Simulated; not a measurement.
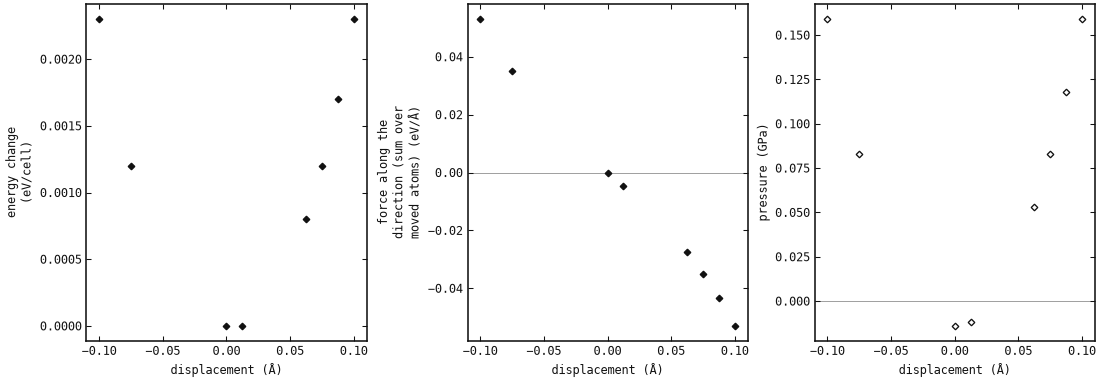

The picture above shows the energy change, force along the direction (sum over moved atoms) and pressure against displacement for SnSe, space group Fm-3m (No. 225).

The given structure:
```
CELL_PARAMETERS angstrom
0.00000 2.94665 2.94665
2.94665 0.00000 2.94665
2.94665 2.94665 0.00000
ATOMIC_POSITIONS crystal
Sn 0.00000 0.00000 0.00000
Se 0.50000 0.50000 0.50000
```

Method: all atoms of one element of a crystal moved along a line, all else fixed, by plane-wave density functional theory with PAW datasets, free energies less that of the undisturbed cell, pressure positive in compression; scalar-relativistic. Level: LDA, no spin polarisation.

```csv
setting,value
wave cutoff,420 eV
k mesh,8×8×8
occupations,Gaussian
smearing width,0.05 eV
k shift,"(0, 0, 0) (mesh steps)"
start,relaxed
moved element,Sn
direction,"(0, -0.7071, -0.7071) (Cartesian unit vector)"
```

The points at displacement −0.075, −0.025, 0.05 and 0.1 follow from computed ones by symmetry.

The points at displacement −0.0500 Å, −0.0250 Å, 0.0250 Å, 0.0375 Å and 0.0500 Å are left out of the plot. What values does the calculation give there?

```csv
displacement (Å),energy change (eV/cell),force along the direction (sum over moved atoms) (eV/Å),pressure (GPa)
-0.0500,0.0005,0.0211,0.029
-0.0250,0.0001,0.0098,-0.004
0.0250,0.0001,-0.0098,-0.004
0.0375,0.0003,-0.0151,0.010
0.0500,0.0005,-0.0211,0.029
```

Cost: 9 of the runs behind this (LDA single point; inputs of 2 atoms) needed 4.4 to 11 s of wall time each (median 11 s), on one thread of Intel Xeon at 2.5 GHz (Skylake/Cascade Lake), where recorded. Some hosts were shared with other jobs. The program was a development build.
